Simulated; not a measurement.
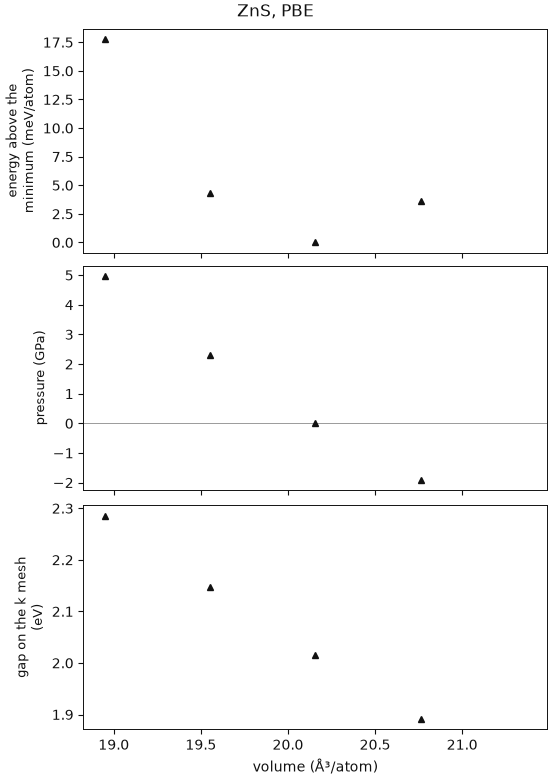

The figure shows the energy above the minimum, pressure and gap on the k mesh against volume for ZnS, space group F-43m (No. 216).

Cell as given: a = 3.849 Å, b = 3.849 Å, c = 3.849 Å, α = 60.00°, β = 60.00°, γ = 60.00°; 2 atoms.

Calculation: third-order Birch-Murnaghan fit to density functional energies at scaled volumes of the given relaxed cell, shape and atoms relaxed at each volume (as far as symmetry leaves them free); energies count from the fitted minimum; plane waves with PAW datasets, Γ-centred k mesh. Level: PBE, no spin polarisation.

wave cutoff 420 eV; k mesh 10×10×10; occupations Gaussian; smearing width 0.02 eV.

The point at volume 21.366 Å³/atom is left out of the plot. What does the calculation give there?

| volume (Å³/atom) | energy above the minimum (meV/atom) | pressure (GPa) | gap on the k mesh (eV) |
| --- | --- | --- | --- |
| 21.366 | 14.0 | −3.54 | 1.771 |

Wall-clock times with 2 atoms in the input, where recorded: PBE single point (4 runs), 2.6 to 3.9 s each on one thread; PBE cell relaxation, 7 s on 2 threads. They ran on Arm Neoverse V1. Each time covers all that its run computed. The hosts were shared, so the times are rough. The program was a development build.
